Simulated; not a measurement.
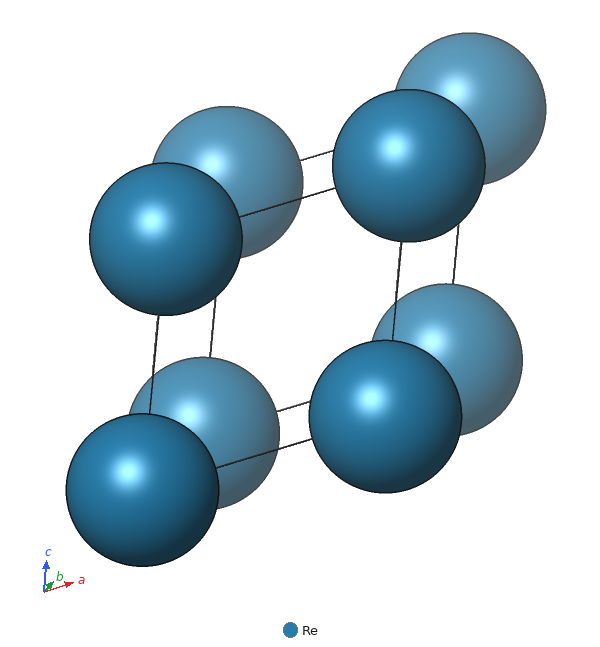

Shown here is a spheres-only view of the crystal, taken slightly off an axis. The simulation cell is outlined; an atom on or near a face, edge or corner is repeated at each equivalent position.

Input for the calculation:
```yaml
crystal:
  lattice:
    - [-0.2084942704, 1.8764484337, 1.8764484337]
    - [1.8764484337, -0.2084942704, 1.8764484337]
    - [1.8764484337, 1.8764484337, -0.2084942704]
  atoms:
    - { symbol: Re, position: [0.0, 0.0, 0.0] }
basis:
  ecutwfc: 420
kpoints:
  mp_grid: { grid: [22, 22, 22] }
hamiltonian:
  xc: pbesol
scf:
  occupations: { method: gaussian, width: 0.15 }
output:
  forces: true
  stress: true
  eigenvalues: true
  write_density: true
  write_potential: true
  elf: true
  volumetric_format: npy
```
Run as:
```sh
dft run input.yaml --threads 1 --pin off --max-ram 2560MiB --backend cpu --events-out ev --progress --plain --runs-dir out
```

Theory: DFT PBEsol, scalar-relativistic, plane waves, PAW. Numerical settings: a plane-wave cutoff of 420 eV, k-points on a 22×22×22 grid, Gaussian smearing of 0.15 eV, no spin polarisation.

What is the band gap, if any?

No gap: in this calculation bands cross the Fermi level.

How far is the cell from zero pressure?

The computed pressure is -10.2 GPa (stretched: it would shrink). The stress isn't hydrostatic: its largest component is 13.4 GPa in size.

Source of the structure: a structure as deposited in the Crystallography Open Database. The cell was then strained or its atoms displaced on purpose. It was the input of a calculation with the program.

At this level of theory the run's own cell isn't at rest (stretched, at -10 GPa), so its distances can differ from those at equilibrium, the more so the softer the solid.

A run of the PBEsol single point behind this took 15 s on one thread of Arm Neoverse V1, with a peak memory of 0.43 GiB. The host was shared, and the program was a development build.
